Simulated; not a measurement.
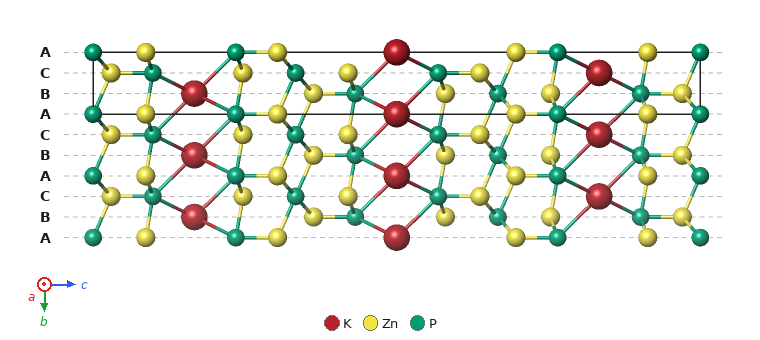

The picture looks along a close-packed row of the hexagonal mesh; c points to the right. The dashed lines mark the three columns A (0, 0), B (1/3, 2/3) and C (2/3, 1/3). The sequence starts with the first layer at or above the cell's origin.

The compound is KZn4P3, taken as coordinates from a relaxation with the program, DFT, r2SCAN, plane waves, PAW.

Read off the stacking sequence over one period.

P(A) – Zn(C) – Zn(A) – P(C) – K(B) – P(A) – Zn(C) – Zn(A) – P(C) – Zn(B) – Zn(C) – P(B) – K(A) – P(C) – Zn(B) – Zn(C) – P(B) – Zn(A) – Zn(B) – P(A) – K(C) – P(B) – Zn(A) – Zn(B) (24 layers in 34.22 Å).

Cost: the r2SCAN relaxation behind this (8 atoms in its input) needed 81 s (wall time) on 2 threads of AMD EPYC 7R13 (Zen 3), with a peak memory of 1 GiB. The host was shared with other jobs. The program was a development build.
